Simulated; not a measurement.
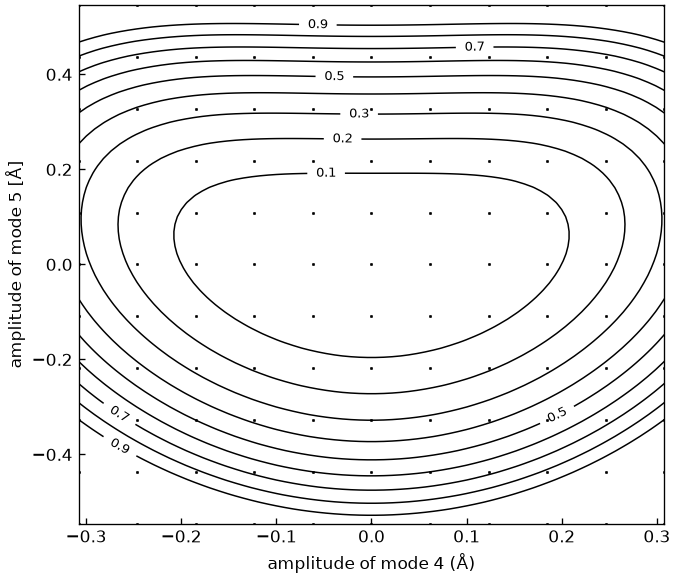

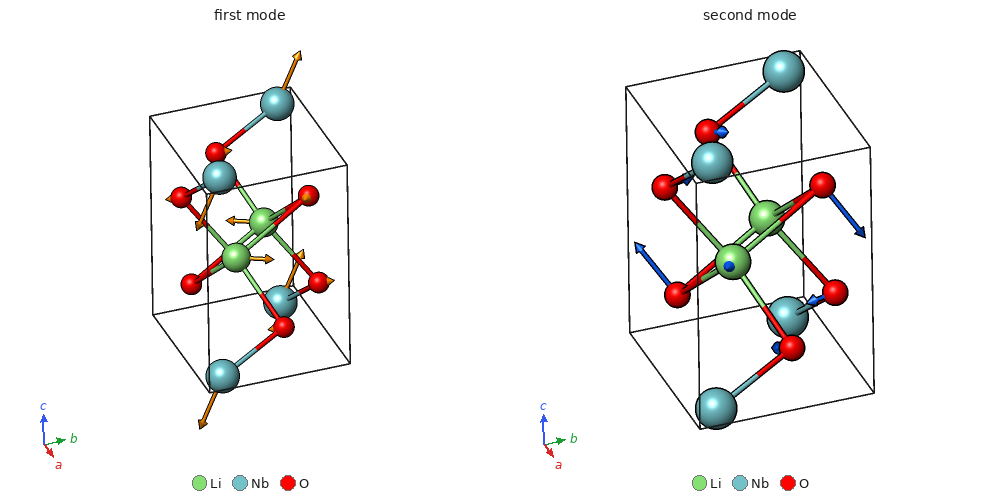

Energy landscape of LiNbO3 (C2/m, No. 12; 10 atoms in the cell). The energy is mapped over two normal modes frozen in (zone-centre modes of the 10-atom cell of this scan). Coordinates scanned: (1) amplitude of mode 4 (67 cm⁻¹), largest displacement; (2) amplitude of mode 5 (181 cm⁻¹), largest displacement. Nothing is relaxed (the cell and all other modes fixed). The scan uses an 11 × 11 grid; 66 points were computed and 55 follow by symmetry. Points are written as (first, second). Energies: eV per cell, counted from the lowest grid point. Method: DFT PBEsol, scalar-relativistic, plane waves, PAW. Settings: cutoff 520 eV, k-mesh 6×6×6, gaussian smearing 0.05 eV, no spin polarisation.

The picture shows contour lines labelled in eV (none above 0.9), dots at the grid points. Between grid points the surface is interpolated. The second picture is the structure at the lowest point

Where are the wells?

The lowest grid point is at (0.000 Å, 0.000 Å). No other kind of well shows on this grid. The highest grid point, (−0.308 Å, −0.546 Å), lies 1.79 eV above the lowest. The gap on the k-mesh is 3.7 eV at the lowest point and runs from 2.7 to 3.7 eV over the map.

Grid values (eV):

```tsv
second ↓, first →	−0.308	−0.246	−0.185	−0.123	−0.062	0.000	0.062	0.123	0.185	0.246	0.308
0.546	1.22	1.12	1.08	1.08	1.09	1.10	1.09	1.08	1.08	1.12	1.22
0.437	0.80	0.68	0.63	0.63	0.63	0.64	0.63	0.63	0.63	0.68	0.80
0.328	0.52	0.39	0.34	0.32	0.32	0.32	0.32	0.32	0.34	0.39	0.52
0.218	0.36	0.23	0.16	0.14	0.13	0.13	0.13	0.14	0.16	0.23	0.36
0.109	0.31	0.16	0.08	0.05	0.03	0.03	0.03	0.05	0.08	0.16	0.31
0.000	0.34	0.18	0.08	0.03	0.01	0.00	0.01	0.03	0.08	0.18	0.34
−0.109	0.44	0.26	0.15	0.08	0.04	0.03	0.04	0.08	0.15	0.26	0.44
−0.218	0.63	0.42	0.28	0.19	0.14	0.13	0.14	0.19	0.28	0.42	0.63
−0.328	0.90	0.67	0.50	0.39	0.32	0.30	0.32	0.39	0.50	0.67	0.90
−0.437	1.28	1.02	0.82	0.68	0.60	0.57	0.60	0.68	0.82	1.02	1.28
−0.546	1.79	1.49	1.26	1.10	1.01	0.98	1.01	1.10	1.26	1.49	1.79
```

The whole map (66 points run) took 8.8 min on 4 threads of AMD EPYC 7R43 64-Core Processor (Zen 3), with other jobs on the host.

PAW datasets: the set soft_1.
